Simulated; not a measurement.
```
Ag
1.0
     2.88595    0.00000    0.00000
    -1.44298    2.49931    0.00000
     0.00000    0.00000   21.17273
Ag
9
Cartesian
  0.0000 0.0000 4.7063
  1.4430 0.8331 11.7638
  0.0000 1.6662 18.8215
  1.4430 0.8331 2.3512
  0.0000 1.6662 9.4089
  0.0000 0.0000 16.4665
  0.0000 0.0000 0.0000
  1.4430 0.8331 7.0575
  0.0000 1.6662 14.1152
```

Space group R-3m; a structure from a database of computed crystals, not necessarily the ambient phase; computed pressure about 2 GPa in this cell.

All numbers below come from an electronic-structure code, Kohn-Sham DFT of a periodic cell, r2SCAN, built-in PAW.

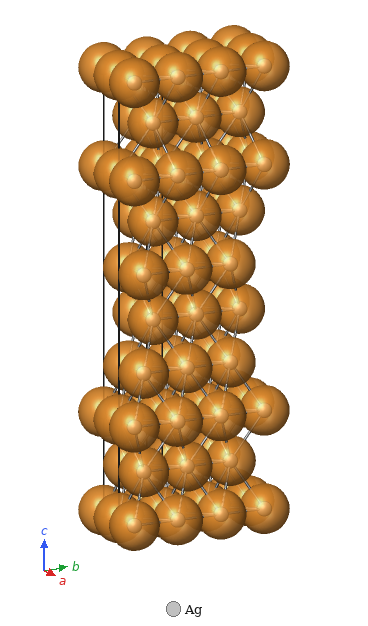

Ag. Isosurface of the valence charge density (pseudo) at 0.3 e/Å³ (orange), seen slightly off an axis. Sticks mark near contacts.

Core electrons are frozen (PAW), and the valence fields are smoothed inside the atomic spheres.

> What does this surface tell about the bonding?

At this value the density breaks into separate islands; it holds about 90 % of the electrons treated as valence (semicore included). It bridges none of the near contacts. It is pinched off along the sampled Ag–Ag (2.88 Å) contacts. On the grid the lowest density along these lines, outside the cores, is 0.21 e/Å³ (Ag–Ag, 2.88 Å).

> Metal or insulator at this level of theory?

It has no gap at the Fermi level in this calculation.

Timing: the r2SCAN single point behind this (3 atoms in its input) took 11 s of wall time on 2 threads of AMD EPYC 7R13 (Zen 3), with a peak memory of 0.62 GiB. Launch command: `dft run input.yaml --threads 2 --pin off --max-ram 5632MiB --backend cpu --events-out ev --progress --plain --runs-dir out`. The host was shared, and the program was a development build.
